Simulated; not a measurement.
# Calculations on Ta

## 1. Relaxation

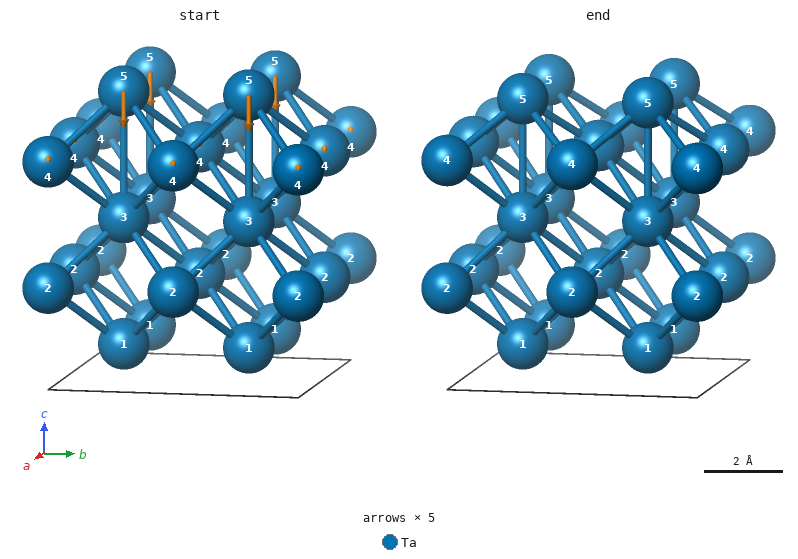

The structure of a slab of composition Ta (cut from the Im-3m phase) before (left) and after (right) a constrained relaxation, at one scale. The orange arrows give the displacements, 5 times their true length.

The picture is a ball-and-stick view of the 2 × 2 repeat of the cell, outlined in the plane, without the vacuum, seen slightly off an axis.

Case: clean slab, lower half held. The slab is the (1 0 0) face of Ta. 2 atoms are held fixed.

Computed with DFT PBEsol, scalar-relativistic, plane waves, PAW. Settings: plane-wave cutoff 420 eV; k-point mesh 9 × 9 × 1; occupations gaussian; smearing width 0.1 eV; no spin polarisation; dipole correction; atoms relaxed in a fixed cell; force threshold 0.03 eV/Å; at most 70 steps.

### Describe what moved and what it gained.

Ta5 moves most: 0.20 Å along the normal (−c). The cell stays as it was. Among the contacts that change: Ta3–Ta5 3.281 → 3.077 Å, Ta4–Ta5 2.841 → 2.715 Å, Ta2–Ta4 3.281 → 3.313 Å, Ta3–Ta4 2.841 → 2.856 Å. Bond angles that change, for instance: Ta4–Ta5–Ta4 109.5° → 117.4°, Ta4–Ta5–Ta4 70.5° → 74.3°. Over 5 geometry steps the energy falls by 0.182 eV per cell of the calculation. Largest force component left free by the constraints: 1.5 eV/Å at the start, 0.0013 eV/Å at the end.

## 2. Relaxation

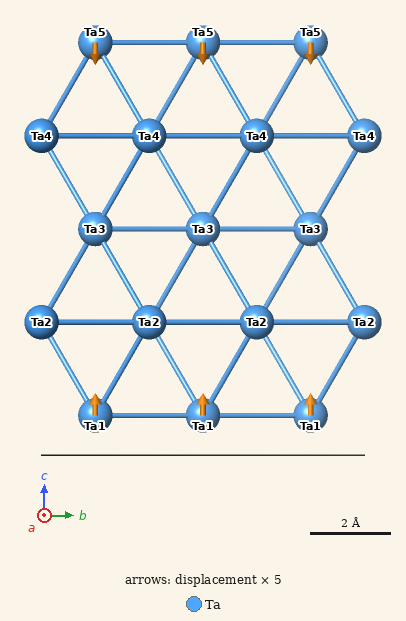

This is a relaxation of a slab of composition Ta (cut from the Im-3m phase). The starting structure is drawn; orange arrows show the displacements, magnified 5 times.

A ball-and-stick model of the 2 × 3 repeat of the cell, outlined in the plane, without the vacuum, seen along the a axis.

Case: (1 1 0) slab, atoms relaxed. The slab is the (1 1 0) face of Ta.

Theory: DFT r2SCAN, scalar-relativistic, plane waves, PAW.

The input:
```yaml
crystal:
  lattice:
    - [2.8618444457, 0.0, 0.0]
    - [-0.9539481486, 2.698172819, 0.0]
    - [0.0, 0.0, 24.3467448203]
  atoms:
    - { symbol: Ta, position: [0.5, 0.5, 0.3080493945] }
    - { symbol: Ta, position: [0.0, 0.0, 0.4040246973] }
    - { symbol: Ta, position: [0.5, 0.5, 0.5] }
    - { symbol: Ta, position: [0.0, 0.0, 0.5959753027] }
    - { symbol: Ta, position: [0.5, 0.5, 0.6919506055] }
basis:
  ecutwfc: 500
kpoints:
  mp_grid: { grid: [13, 13, 1] }
hamiltonian:
  xc: r2scan
scf:
  occupations: { method: gaussian, width: 0.1 }
output:
  forces: true
  eigenvalues: true
  write_density: true
  write_potential: true
  elf: true
  volumetric_format: npy
relax:
  adjacent_minimum: "off"
  f_tol: 0.02
  max_steps: 60
efield:
  axis: 3
  dipole_correction: true
  ramp_width: 0.04
```

Command:
```bash
dft run input.yaml --threads 1 --pin off --max-ram 2560MiB --backend cpu --events-out ev --progress --plain --runs-dir out
```

**What did the optimiser do to the structure, and how much energy did it gain?**

The largest moves relative to the layer's centre, 0.11 Å, are those of Ta1 and Ta5. Ta1 goes along the normal (+c). The cell stays as it was. Among the contacts that change: Ta1–Ta2 2.862 → 2.775 Å, Ta1–Ta2 (another image) 3.305 → 3.229 Å. Bond angles that change, for instance: Ta2–Ta1–Ta2 70.5° → 73.1°. The energy falls by 61.6 meV per cell of the calculation in 3 accepted moves (4 points after the start). The largest force component left free by the constraints goes from 0.54 to 0.00071 eV/Å. The line search rejected the trial step at point 1 of the run, counted from 0.

## 3. A change

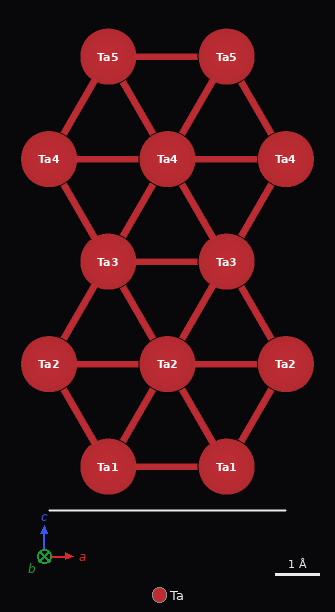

This is a (1 1 0) slab of Ta as cut from the relaxed bulk. The picture is a ball-and-stick view of the 2 × 2 repeat of the cell, outlined in the plane, without the vacuum, seen along the b axis.

These are results of DFT r2SCAN, scalar-relativistic, plane waves, PAW, not measurements. (plane-wave cutoff 500 eV; occupations gaussian; smearing width 0.1 eV; no spin polarisation) The k-mesh is chosen for each cell (13×13×15, 13×13×1).

The variant: The atoms of the slab are relaxed at the bulk's in-plane cell.

The input:

The input is the one shown above.

**What does the calculation give for the changed structure?**

The surface energy (mean of the two faces) falls from 2.65 to 2.58 J/m². The top spacing, between the Ta and Ta planes, goes from 2.34 to 2.23 Å (−4.6 %), the bottom one (Ta to Ta) from 2.34 to 2.23 Å (−4.6 %). The lattice vectors keep their values. The largest moves relative to the layer's centre, 0.11 Å, are those of Ta1 and Ta5. Ta1 goes along the normal (+c). Among the bonded contacts that change: Ta–Ta 2.862 → 2.775 to 2.862 Å.

The changed structure in the same view:

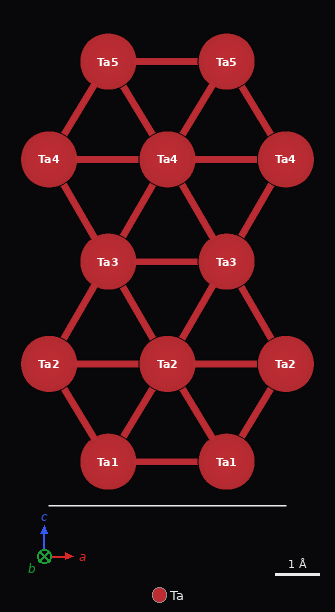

Wall-clock times, where recorded: r2SCAN single point (2 runs), 39 s to 3 min each; PBEsol relaxation (5 atoms), 3.9 min; r2SCAN relaxation (5 atoms), 15 min. They ran on one thread of Intel Xeon at 2.5 GHz (Skylake/Cascade Lake). The times give a sense of scale, and aren't a controlled comparison. The hosts were shared with other jobs. The program was a development build.
